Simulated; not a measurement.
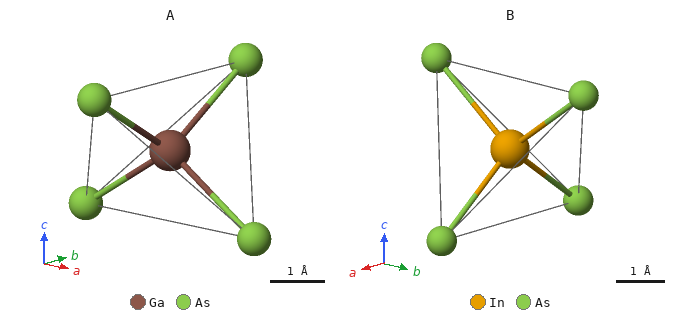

Coordination polyhedra in In2GaAs3 (I-4m2). Continuous shape measures are computed against ideal polyhedra (0 is ideal; above about 3 the distortion is strong). Origin: the geometry relaxed with DFT PBE, scalar-relativistic, plane waves, PAW.

Name each polyhedron.

A. GaAs4: a slightly distorted tetrahedron (coordination number 4, S = 0.20; next best see-saw, S = 8.1); mean bond 2.53 Å.
B. InAs4: an essentially ideal tetrahedron (coordination number 4, S = 0.07; next best see-saw, S = 9.3); mean bond 2.66 Å.

Time and hardware: a run of the PBE cell relaxation behind this needed 8.8 min on one thread of Intel Xeon Platinum 8259CL (Skylake/Cascade Lake). Shared host; development build.
